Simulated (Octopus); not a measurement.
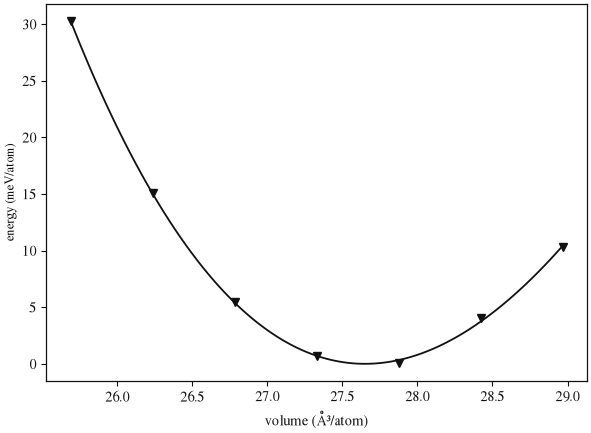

Plotted: energy against volume.

Computed with Octopus 16.4: DFT on a real-space grid with pseudopotentials, no spin polarisation; energies at scaled volumes of the given cell, shape and fractions fixed, counted from the fit's minimum, third-order Birch-Murnaghan fit. Level: PBE.

Question: For which of these solids was it computed?
A. YZn, Pm-3m (No. 221)
B. ScBi, Fm-3m (No. 225)
C. CuPd, Pm-3m (No. 221)
D. SiOs, Pm-3m (No. 221)

Answer: B, ScBi: energy from 0.09 meV/atom to 30.26 meV/atom, V0 27.65 Å³/atom, B0 59.1 GPa. The others give: SiOs, energy from −0.05 meV/atom to 83.63 meV/atom, V0 12.94 Å³/atom, B0 279 GPa; YZn, energy from −0.13 meV/atom to 26.80 meV/atom, V0 22.93 Å³/atom, B0 58.3 GPa; CuPd, energy from 0.40 meV/atom to 59.58 meV/atom, V0 13.71 Å³/atom, B0 165 GPa.

For ScBi, limits of the calculation: spin-orbit coupling left out, heavy elements.

Cost: 32 timed runs behind this (PBE equation of state; inputs of 2 atoms) took 2.9 to 47 min of wall time each (median 6.4 min), on one thread of Arm Neoverse V1 or Arm Neoverse V2. The hosts were shared, so the times are rough.
